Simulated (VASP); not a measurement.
# Energy of SnSeS along an even scaling of the cell

System: SnSeS (P3m1, 3 atoms in the cell).
Method: Kohn-Sham DFT of a periodic cell, PBE, VASP PAW PBE potentials, recommended, no spin polarisation (VASP 6.6.1).

The 7 runs differ only in the geometry, by an even scaling of the cell at fixed fractional positions. The structure derives from a Materials Project entry.

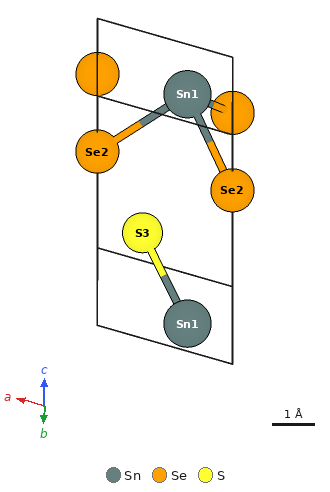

Figure 1. The structure of run 4 (ball-and-stick view of the cell of the calculation, seen at an oblique angle; atoms are numbered from 1 in the order of the input).

## INCAR of run 4
```
PREC = Accurate
ENCUT = 520
EDIFF = 1E-7
ISMEAR = -1
SIGMA = 0.05
LREAL = False
LASPH = True
NELM = 80
ALGO = Normal
ISIF = 2
LWAVE = False
LCHARG = False
GGA = PE
NBANDS = 20
```

## KPOINTS of run 4
```
Automatic mesh
0
Gamma
  8 8 4
```

## POSCAR of run 4
```
SnSeS
1.0
    3.7602027100      0.0000000000      0.0000000000
   -1.8801013550      3.2564310702      0.0000000000
    0.0000000000      0.0000000000      6.3640250100
Sn Se S
1 1 1
Direct
    0.3333333333      0.6666666667      0.0076460600
    0.0000000000      0.0000000000      0.7577104000
    0.6666666667      0.3333333333      0.2346445400
```

Command:
```bash
cat potpaw_PBE.64/Sn_d/POTCAR potpaw_PBE.64/Se/POTCAR potpaw_PBE.64/S/POTCAR > POTCAR
mpirun -np 1 vasp_std > vasp.out
```

Run 6 has the same physical settings and fractional positions; its lattice vectors (Å) are:
```
   3.809685    0.000000    0.000000
  -1.904842    3.299284    0.000000
   0.000000    0.000000    6.447772
```

## Results, with one run withheld

| run | volume per atom (Å³) | free energy per atom, from the lowest run given (meV) | pressure (GPa) | gap on the mesh (eV) |
| --- | --- | --- | --- | --- |
| 1 | 24.417 | 46.71 | 6.98 | 1.10 |
| 2 | 24.936 | 27.06 | 5.11 | 1.07 |
| 3 | 25.456 | 13.11 | 3.45 | 1.03 |
| 4 | 25.975 | 4.28 | 1.96 | 0.99 |
| 5 | 26.495 | 0.00 | 0.63 | 0.96 |
| 6 | 27.015 | ? | ? | ? |
| 7 | 27.534 | 3.25 | −1.61 | 0.89 |

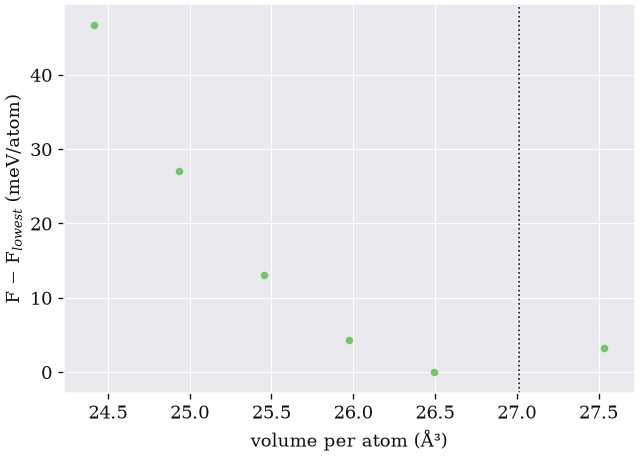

Figure 2. Free energy per atom of the runs given; the dotted line marks run 6.

Fit the runs given and predict run 6.

A cubic polynomial in V^(−2/3) (the Birch–Murnaghan form), fitted to the 6 runs given, misses them by under 0.01 meV per atom. With x = V^(−2/3) − 0.11462 Å⁻², it reads F = 7.1983 + 5396.4 x + 9.4506e+05 x² + 3.2429e+06 x³ (meV per atom). At run 6 it gives −0.19 meV per atom, and the run itself gives −0.20. The slope of the fit gives a pressure −dF/dV of −0.52 GPa there, and the run prints −0.55 GPa. The fit has its minimum at 26.779 Å³ per atom, where V d²F/dV² gives 60.9 GPa. Cell shape and fractional positions are held, so this is the stiffness under even scaling; the relaxed bulk modulus wasn't computed and can be far lower in a crystal of layers, chains or molecules like this one. The gap on the mesh goes, without turning, from 1.10 eV in run 1 to 0.89 eV in run 7; run 6 has 0.92 eV. These are gaps of this functional on this mesh, which can miss the band edges; they aren't the measured gap.

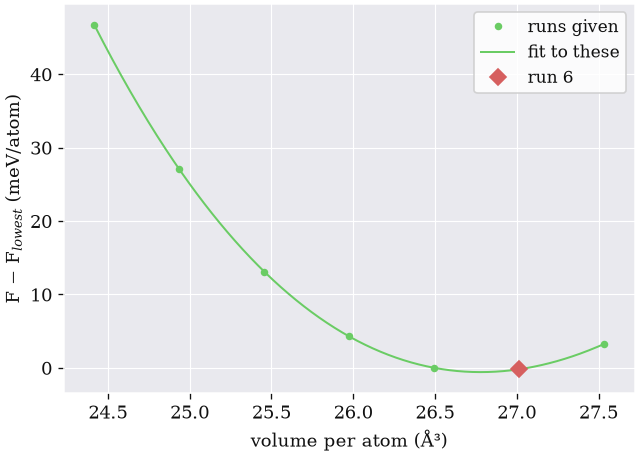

Figure 3. The fit and the withheld run.

## OSZICAR and lines of OUTCAR (run 6)
```
N       E                     dE             d eps       ncg     rms          rms(c)
DAV:   1     0.211901426142E+03    0.21190E+03   -0.12469E+04  1448   0.152E+03
DAV:   2     0.120276364438E+02   -0.19987E+03   -0.19212E+03  1500   0.395E+02
DAV:   3    -0.120625635609E+02   -0.24090E+02   -0.23672E+02  1728   0.118E+02
DAV:   4    -0.128767232608E+02   -0.81416E+00   -0.81278E+00  1684   0.235E+01
DAV:   5    -0.128963557489E+02   -0.19632E-01   -0.19631E-01  1820   0.387E+00    0.638E+00
DAV:   6    -0.125126012488E+02    0.38375E+00   -0.87509E-01  2120   0.898E+00    0.447E+00
DAV:   7    -0.124971785510E+02    0.15423E-01   -0.20554E-01  1632   0.272E+00    0.174E+00
DAV:   8    -0.124974091755E+02   -0.23062E-03   -0.19069E-02  1780   0.118E+00    0.384E-01
DAV:   9    -0.124978797569E+02   -0.47058E-03   -0.29504E-03  1648   0.374E-01    0.144E-01
DAV:  10    -0.124979138030E+02   -0.34046E-04   -0.31646E-04  1748   0.105E-01    0.744E-02
DAV:  11    -0.124979797154E+02   -0.65912E-04   -0.81410E-05  1564   0.524E-02    0.248E-02
DAV:  12    -0.124979844019E+02   -0.46865E-05   -0.92104E-06  1788   0.230E-02    0.113E-02
DAV:  13    -0.124979877302E+02   -0.33283E-05   -0.47385E-06  1528   0.135E-02    0.398E-03
DAV:  14    -0.124979879689E+02   -0.23871E-06   -0.22536E-07  1608   0.337E-03    0.128E-03
DAV:  15    -0.124979879820E+02   -0.13061E-07   -0.14198E-07  1256   0.254E-03
   1 F= -.12497988E+02 E0= -.12497983E+02  d E =-.906460E-05
[... from OUTCAR:]
  free energy    TOTEN  =       -12.49798798 eV
  energy without entropy =      -12.49797892  energy(sigma->0) =      -12.49798345
 E-fermi :   3.7810     XC(G=0):  -8.9614     alpha+bet : -9.6344
  free  energy   TOTEN  =       -12.4979879820 eV
  energy  without entropy=      -12.4979789174  energy(sigma->0) =      -12.49798345
```

Wall-clock times with 3 atoms in the input: PBE single point, 40 s; PBE equation of state (6 runs), 29 to 60 s each. They ran on one MPI rank of Intel Xeon Platinum 8559C (Emerald Rapids). Each time covers all that its run computed. The hosts were shared, so the times are rough.
